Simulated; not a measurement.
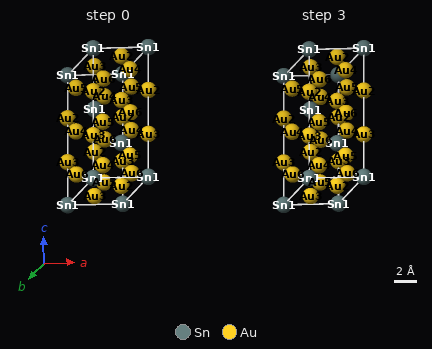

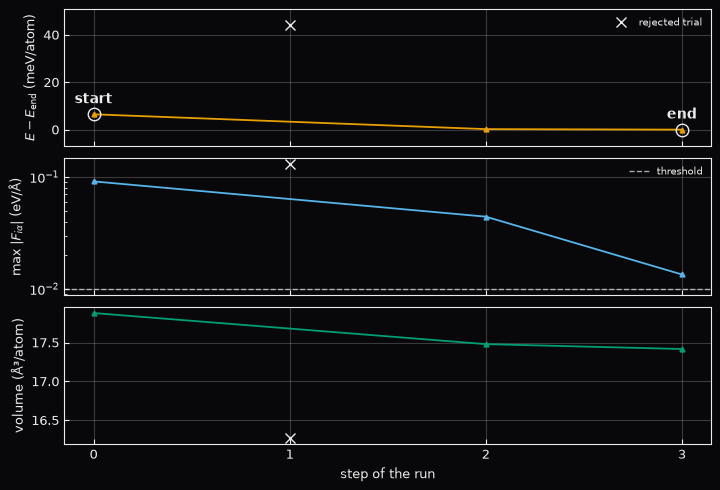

First and last geometry of a relaxation of crystalline SnAu₅ (set up in R32), with the history of the run. A spheres-only model of the conventional cell (3 times the calculation's cell), seen from a free direction. Lengths and directions refer to the drawn axes.

Case: relaxed functional: LDA.

The calculation used DFT LDA, scalar-relativistic, plane waves, PAW. Settings: plane-wave cutoff 420 eV; k-point mesh 12 × 12 × 12; occupations gaussian; smearing width 0.1 eV; no spin polarisation; cell and atoms relaxed; force threshold 0.01 eV/Å; at most 60 steps.

> Did the run converge, and what did it change?

The run was cut off at its time limit before the relaxation converged, so the last structure is only a point on the way. Over 2 accepted moves (3 points after the start) the energy falls by 6.5 meV per atom. The largest force component goes from 0.092 to 0.014 eV/Å. The pressure goes from −4.01 to −0.05 GPa. The line search rejected the trial step at point 1 of the run, counted from 0. The largest moves relative to the cell, 0.018 Å, are those of Au2 and Au3. Au3 goes along −c. Sn stays in place. The drawn cell changes as follows: a = b 5.092 → 5.046 Å (−0.9 %), c 14.333 → 14.216 Å (−0.8 %); the volume changes by −2.6 %. Among the contacts that change: Au2–Au4 2.910 → 2.870 Å, Au4–Au5 2.971 → 2.941 Å, Sn1–Au2 2.940 → 2.914 Å, Sn1–Au4 2.941 → 2.915 Å. The space group stays R32 (No. 155).

```json
{"step": "0", "E − E(0), meV/atom": "0.00", "largest force component, eV/Å": "0.0916", "pressure, GPa": "-4.01", "volume, Å³/atom": "17.880", "note": ""}
{"step": "1", "E − E(0), meV/atom": "37.50", "largest force component, eV/Å": "0.1310", "pressure, GPa": "13.37", "volume, Å³/atom": "16.270", "note": "rejected"}
{"step": "2", "E − E(0), meV/atom": "-6.26", "largest force component, eV/Å": "0.0444", "pressure, GPa": "-0.65", "volume, Å³/atom": "17.480", "note": ""}
{"step": "3", "E − E(0), meV/atom": "-6.47", "largest force component, eV/Å": "0.0135", "pressure, GPa": "-0.05", "volume, Å³/atom": "17.417", "note": ""}
```
